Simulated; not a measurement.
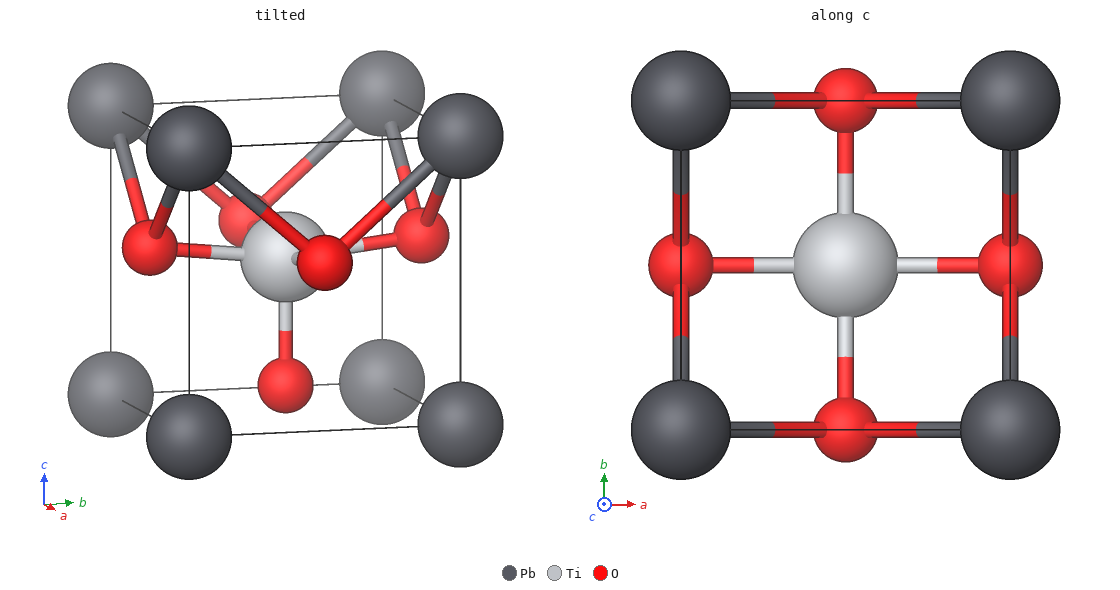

Ball-and-stick drawing of the structure, looking slightly off an axis and along the c axis. Thin lines show the conventional unit cell, with boundary atoms drawn in all their periodic places. Cell: a = 3.93 Å, b = 3.93 Å, c = 4.07 Å, α = 90.00°, β = 90.00°, γ = 90.00°.

This is a measured structure from the Crystallography Open Database, scaled to 99.8 % of the listed volume, not relaxed. A calculation with the program used it as input.

### Summary of the structure:

It has the composition TiPbO3. The symmetry is that of P4mm (No. 99), on a primitive tetragonal lattice. It has 5 atoms to the cell (1 Ti, 1 Pb, 3 O). Coordination numbers (contacts within bonding distance): Ti 6, Pb 4 and O 2 to 4 (mean 3.3).

Computational set-up: DFT, PAW plane waves, PBE, wavefunction cutoff 420 eV, k-points about 0.23 Å⁻¹ apart, Fermi-Dirac smearing of 0.018 eV, no spin polarisation.

### What is the band gap, if any?

A semiconductor at this level, with a gap of 1.76 eV on the k-mesh.

### List the Bader charges.

Ti +2.23 e; Pb +1.39 e; O -1.22 to -1.18 e.

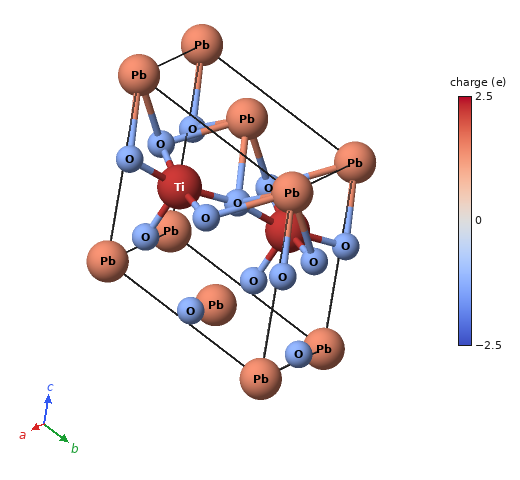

The atoms coloured by those charges. The run's cell of 10 atoms is drawn in a reduced setting, so axes and origin can differ from the first picture.

### Has the structure come to rest?

No. The largest force is 0.22 eV/Å. The pressure is 2.8 GPa, so the cell would expand.

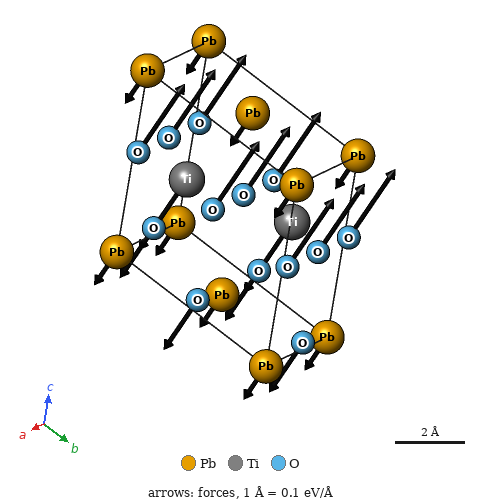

The forces as arrows. The run's cell of 10 atoms is drawn in a reduced setting, so axes and origin can differ from the first picture.

The run behind this (10 atoms in its input) took 1.9 min (wall time) on one thread (processor not recorded). The program was a development build.
